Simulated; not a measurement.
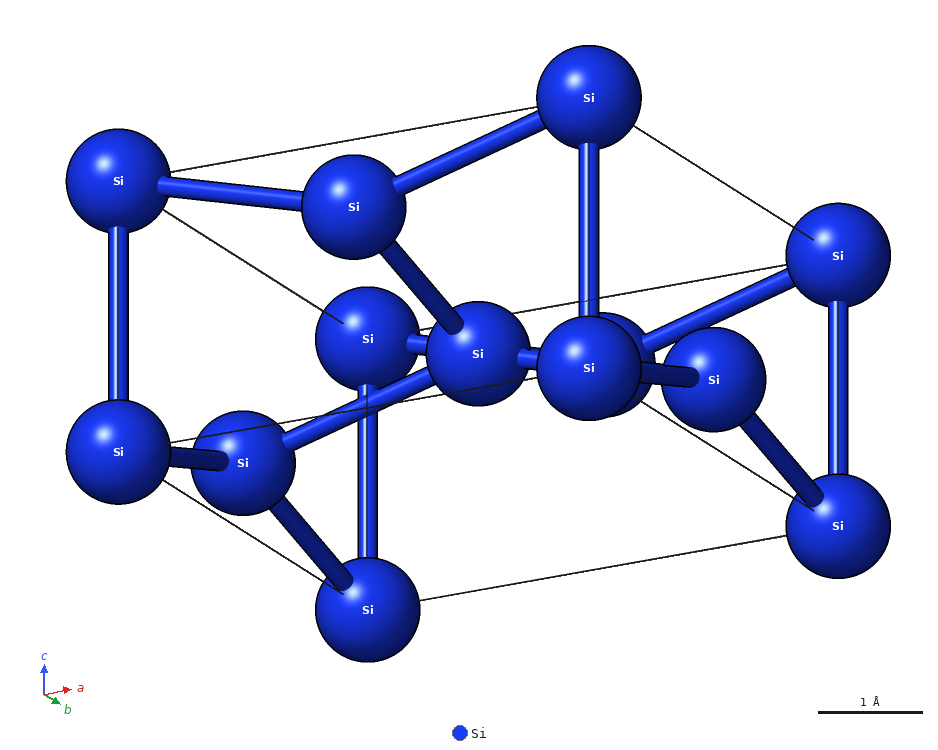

Shown here is a ball-and-stick view of the crystal, taken from a general direction. Thin lines show the conventional unit cell, with boundary atoms drawn in all their periodic places.

Cell dimensions are a = 5.122 Å, b = 5.122 Å, c = 2.765 Å, α = 90.00°, β = 90.00°, γ = 90.00°.

Sticks join Si–Si up to 3.05 Å (cut-off distances).

The composition is Si.

Q: State the lattice type.

A: Body-centred tetragonal.

Q: Determine the space group.

A: I4_1/amd (No. 141), with Si on 4a.

Q: Give the prototype.

A: Β-tin type.

Q: Does the bonding give isolated units, chains, sheets or a framework?

A: The bonds build a three-dimensional framework.

Its origin is a structure listed in the Materials Project. The cell was then strained or its atoms displaced on purpose. It was run through an electronic-structure code as a DFT input.

At this level of theory the cell isn't at rest (stretched, at -15 GPa), so its distances can differ from those at equilibrium, the more so the softer the solid.

The LDA single point behind this (2 atoms in its input) needed 27 s (wall time) on one thread of AMD EPYC (Zen 3), with a peak memory of 0.48 GiB. The host was shared with other jobs. The program was a development build.
